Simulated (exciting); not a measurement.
## Energy of Sc along an even scaling of the cell

System: Sc (P6₃/mmc, 2 atoms in the cell).
Method: Kohn-Sham DFT of a periodic cell, PBE, all-electron LAPW+lo, shipped species files, no spin polarisation (exciting sodium).

The 6 runs differ only in the geometry, by an even scaling of the cell at fixed fractional positions. The structure derives from an entry of the Crystallography Open Database.

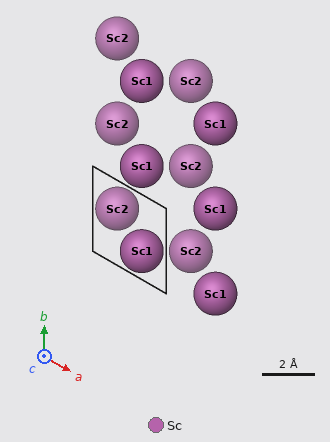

Figure 1. The structure of run 4 (spheres-only view of the cell of the calculation, repeated 2 × 3 × 1, along the c axis; atoms are numbered from 1 in the order of the input).

## Input of run 4
```
<input>
  <title>Sc</title>
  <structure speciespath="./" tshift="false">
    <crystal scale="1">
      <basevect>6.294516236283 0.000000000000 0.000000000000</basevect>
      <basevect>-3.147258118236 5.451210965184 0.000000000000</basevect>
      <basevect>0.000000000000 0.000000000000 10.031088688120</basevect>
    </crystal>
    <species speciesfile="Sc.xml" rmt="2">
      <atom coord="0.666666666700 0.333333333300 0.750000000000"/>
      <atom coord="0.333333333300 0.666666666700 0.250000000000"/>
    </species>
  </structure>
  <groundstate do="fromscratch" ngridk="9 9 5" rgkmax="9" gmaxvr="14" lmaxapw="10" lmaxmat="10" lmaxvr="8" xctype="GGA_PBE" stype="Fermi Dirac" swidth="0.00183747" nempty="18" ValenceRelativity="iora*" epsengy="1e-05" epspot="1e-05" maxscl="60" outputlevel="normal"/>
</input>
```

Command:
```bash
OMP_NUM_THREADS=1 exciting_smp
```

Run 2 has the same physical settings and fractional positions; its lattice vectors (Å) are:
```
   3.286791    0.000000    0.000000
  -1.643396    2.846445    0.000000
   0.000000    0.000000    5.237908
```

## Results, with one run withheld

```tsv
run	volume per atom (Å³)	free energy per atom, from the lowest run given (meV)
1	23.502	10.09
2	24.502	?
3	25.002	0.00
4	25.502	3.62
5	26.002	10.14
6	26.502	19.40
```

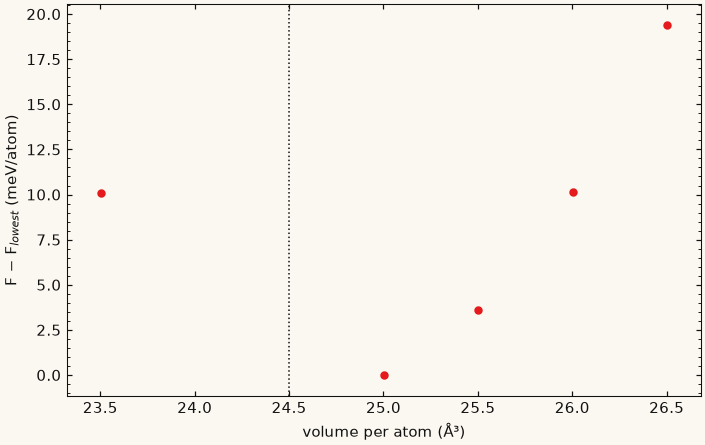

Figure 2. Free energy per atom of the runs given; the dotted line marks run 2.

What should run 2 give?

A cubic polynomial in V^(−2/3) (the Birch–Murnaghan form), fitted to the 5 runs given, misses them by at most 0.02 meV per atom. With x = V^(−2/3) − 0.11614 Å⁻², it reads F = 1.5157 − 2408.7 x + 6.8429e+05 x² − 7.5444e+05 x³ (meV per atom). At run 2 it gives −0.33 meV per atom, and the run itself gives −0.25. The fit has its minimum at 24.700 Å³ per atom, where V d²F/dV² gives 54.5 GPa. Cell shape and fractional positions are held, so this is the stiffness under even scaling; the relaxed bulk modulus wasn't computed.

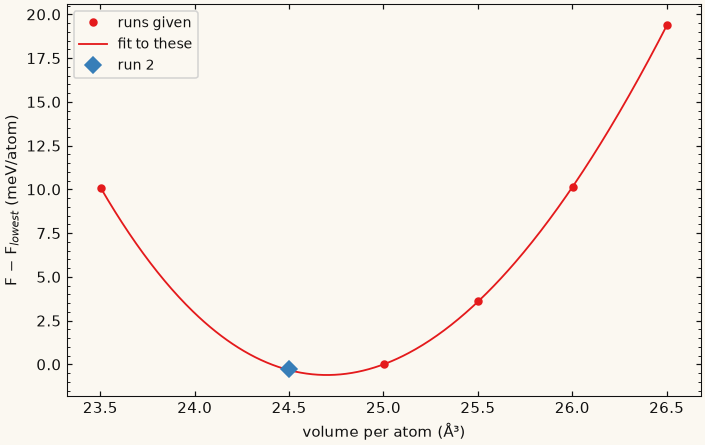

Figure 3. The fit and the withheld run.

## Some lines of the output (run 2)
```
[...]
 Absolute change in total energy   (target) :  0.115425E-04  ( 0.100000E-04)
 Total energy                               :     -1528.45761954
 Fermi energy                               :         0.24879182
 DOS at Fermi energy (states/Ha/cell)       :       121.32299171
 Absolute change in total energy   (target) :  0.268729E-04  ( 0.100000E-04)
 Total energy                               :     -1528.45762124
 Fermi energy                               :         0.24879181
 DOS at Fermi energy (states/Ha/cell)       :       121.32299628
 Absolute change in total energy   (target) :  0.170206E-05  ( 0.100000E-04)
 Total energy                               :     -1528.45762075
 DOS at Fermi energy (states/Ha/cell)       :       121.32299508
 Absolute change in total energy   (target) :  0.496979E-06  ( 0.100000E-04)
 Total energy                               :     -1528.45762003
 DOS at Fermi energy (states/Ha/cell)       :       121.32299463
```

Wall times with 2 atoms in the input: PBE equation of state (5 runs), 6.2 to 7.3 min each; PBE single point, 6.8 min. They ran on one thread of Arm Neoverse N1. Each time covers all that its run computed. The hosts were shared, so the times are rough.
